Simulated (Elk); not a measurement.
Cell and atoms:

```xyz
4
Lattice="4.5410 0.0000 0.0000 0.0000 4.5410 0.0000 0.0000 0.0000 4.5410" Properties=species:S:1:pos:R:3 pbc="T T T"
Sc    0.0000    0.0000    0.0000
Sc    0.0000    2.2705    2.2705
Sc    2.2705    0.0000    2.2705
Sc    2.2705    2.2705    0.0000
```

Question: What crystal do these data define?

Answer: The element is scandium. The lattice is face-centred cubic and the space group Fm-3m (No. 225). Prototype: face-centred cubic (Cu type). The cell holds four atoms. Around each Sc lie twelve Sc in a cuboctahedral arrangement at 3.21 Å. The bonds build a three-dimensional framework.

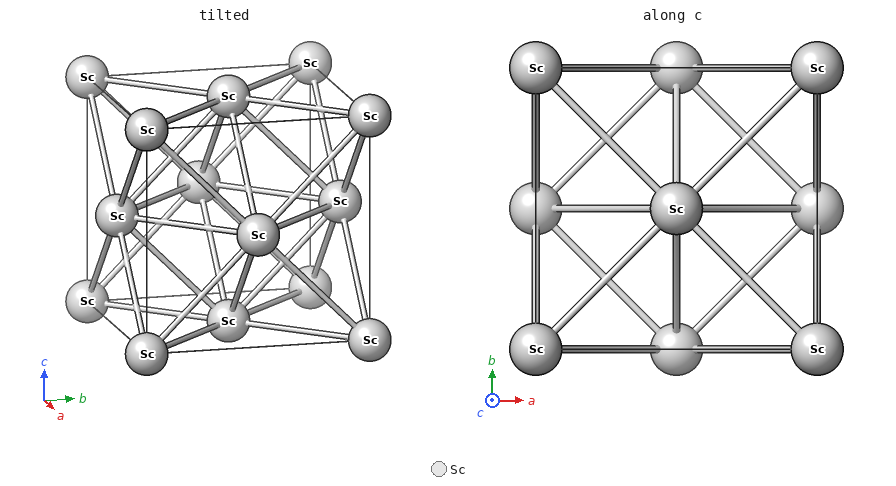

Ball-and-stick drawing of the structure, looking slightly off an axis and along the c axis. Atoms at the boundary of the conventional unit cell (the box) are drawn once for each face, edge or corner they touch. Colours: scandium white.

The model was built from a structure as deposited in the Crystallography Open Database. Earlier steps of the study may have refined or changed the cell and positions. A calculation with Elk used it as input.

Cost: the Elk run behind this took 13 s of wall time on one thread (processor not recorded).
